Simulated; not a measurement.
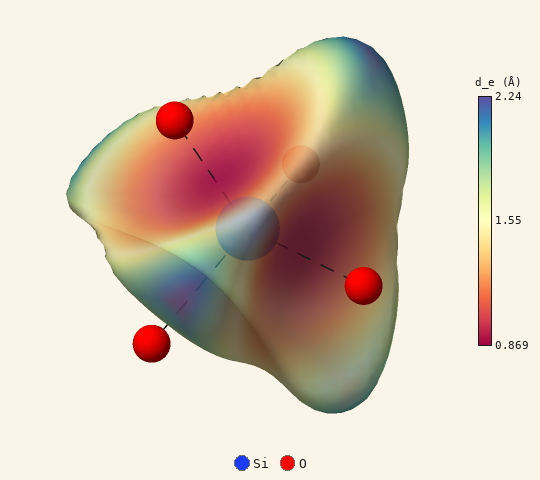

Hirshfeld surface computed for one Si atom in SiO2 in space group I-42d, coloured by d_e. Dashed lines lead to the closest neighbours outside.

The surface is where the fragment's share of the procrystal density (the sum of the densities of spherically averaged neutral Hartree-Fock atoms) equals one half. d_i and d_e are the distances from the surface to the nearest nucleus inside and outside.

Source of the atomic positions: the end point of a relaxation with DFT PBE, scalar-relativistic, plane waves, PAW.

```
CELL_PARAMETERS angstrom
5.02674 0.00000 0.00000
0.00000 5.02674 0.00000
0.00000 0.00000 7.37878
ATOMIC_POSITIONS crystal
Si 0.00000 0.00000 0.00000
Si 0.00000 0.50000 0.25000
O 0.25000 0.59201 0.37500
O 0.09201 0.25000 0.12500
O 0.75000 0.40799 0.37500
O 0.90799 0.75000 0.12500
Si 0.50000 0.50000 0.50000
Si 0.50000 0.00000 0.75000
O 0.75000 0.09201 0.87500
O 0.59201 0.75000 0.62500
O 0.25000 0.90799 0.87500
O 0.40799 0.25000 0.62500
```

> What is the shortest distance from the fragment to an atom outside it?

Si–O, 1.63 Å.

> How is the surface shared among contacts (nearest atom inside ··· nearest atom outside)?

Si···O 100 %. The surface faces 4 neighbours with more than 2 % of its area each: 4 O.

> Give the size and shape of the surface.

It encloses about 12.3 Å³, has an area of about 38 Å² and a globularity of 0.68 (1 for a sphere).

Run time: a run of the PBE cell relaxation behind this (6 atoms in its input) took 3.2 min on one thread of Arm Neoverse V1, with a peak memory of 0.39 GiB. The command was `dft run input.yaml --threads 1 --pin off --max-ram 2560MiB --backend cpu --events-out ev --progress --plain --runs-dir out`. The host was shared with other jobs. The program was a development build.
